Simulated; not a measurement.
Here is a crystal structure:

```cif
data_structure
_symmetry_space_group_name_H-M 'P 1'
_symmetry_Int_Tables_number 1
_cell_length_a 3.5780
_cell_length_b 3.5780
_cell_length_c 3.5779
_cell_angle_alpha 90.000
_cell_angle_beta 90.000
_cell_angle_gamma 89.427
_cell_volume 45.80
loop_
_atom_site_label
_atom_site_type_symbol
_atom_site_fract_x
_atom_site_fract_y
_atom_site_fract_z
_atom_site_occupancy
Ni1 Ni 0.50000 0.00000 0.50000 1
Ni2 Ni 0.00000 0.50000 0.50000 1
Ni3 Ni 0.50000 0.50000 0.00000 1
Ge1 Ge 0.00000 0.00000 0.00000 1
```

**What would you see if this were drawn?**

The stoichiometry is Ni3Ge. Strictly the space group is Cmmm (No. 65, within 0.01 Å). It is a distorted form of a primitive cubic structure, space group Pm-3m (No. 221) within 0.25 Å: Cu₃Au (L1₂) type. Content of the cell: 3 Ni, 1 Ge (Z = 1). The coordination shell of Ni holds eight Ni and four Ge in a cuboctahedral arrangement (2.52 to 2.54 Å to Ni, 2.52 to 2.54 Å to Ge). Around each Ge lie twelve Ni in a cuboctahedral arrangement at 2.52 to 2.54 Å. The bonds build a three-dimensional framework.

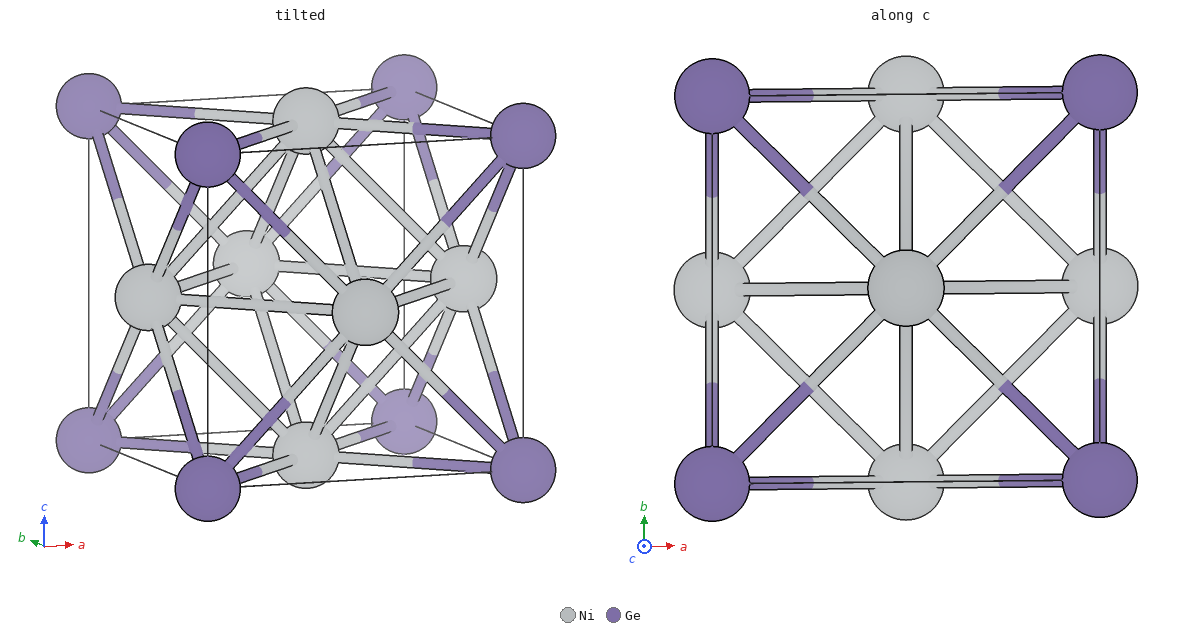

Crystal structure, ball-and-stick style, seen slightly off an axis and along the c axis. Thin lines show the unit cell, with boundary atoms drawn in all their periodic places.

Starting structure: a structure listed in the Materials Project. The cell was then strained or its atoms displaced on purpose. A calculation with the program used it as input.

The PBE single point behind this (4 atoms in its input) needed 23 s of wall time on one thread of Intel Xeon 6975P-C (Granite Rapids), with a peak memory of 0.83 GiB. The command was `dft run input.yaml --threads 1 --pin off --max-ram 2560MiB --backend cpu --events-out ev --progress --plain --runs-dir out`. The host was shared, and the program was a development build.
